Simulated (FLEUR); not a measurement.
System: zincblende SiC, space group F-43m (No. 216), 2 atoms in the primitive cell. The cell is scaled uniformly. FLEUR MaX-R8.1 (later development tree); LDA, all-electron, no spin polarisation, no spin-orbit coupling, 10×10×10 k mesh, Fermi-Dirac smearing of 0.05 eV.

At a = 4.358 Å the lowest conduction levels at the points plotted lie 1.32 eV (X), 5.39 eV (L) and 6.28 eV (Γ) above the valence top at Γ.

### How does each level move from a = 4.269 Å to a = 4.443 Å?

X rises by 0.10 eV, L falls by 1.08 eV and Γ falls by 1.41 eV. Straight lines against ln V have slopes of +0.8 eV at X, −9.1 eV at L and −11.8 eV at Γ. The lowest is the one at X, over the whole range, so among these points the gap stays indirect.

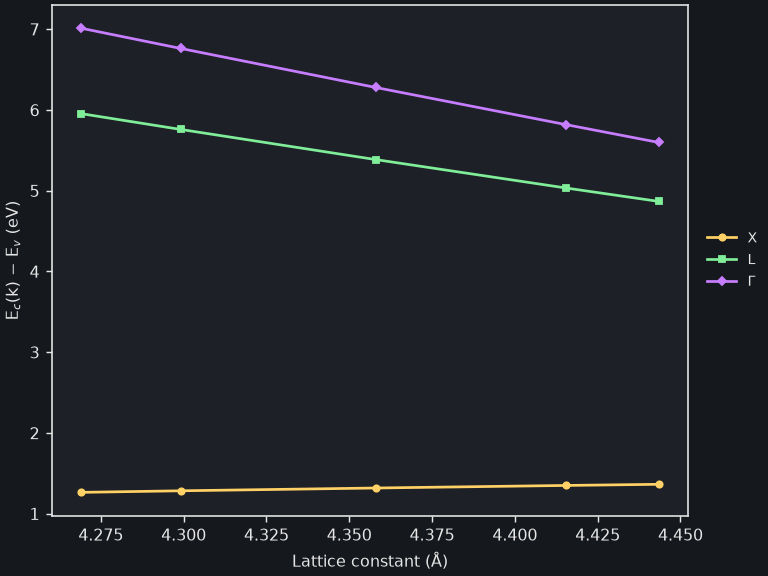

Lowest conduction level at each named k point, counted from the valence-band top at Γ.

```
       cell  X (eV)  L (eV)  Γ (eV)
a = 4.269 Å    1.26    5.95    7.01
a = 4.299 Å    1.28    5.76    6.76
a = 4.358 Å    1.32    5.39    6.28
a = 4.415 Å    1.35    5.03    5.82
a = 4.443 Å    1.36    4.87    5.60
```

LDA, GGA and most meta-GGA functionals understate gaps.

Cost: 5 timed runs behind this (LDA equation of state; inputs of 2 atoms) needed 75 to 96 s of wall time each (median 85 s), on one thread of Arm Neoverse V1. Launch command: `inpgen -f crystal.txt -profile fastHighL; fleur_MPI`. The hosts were shared, so the times are rough.
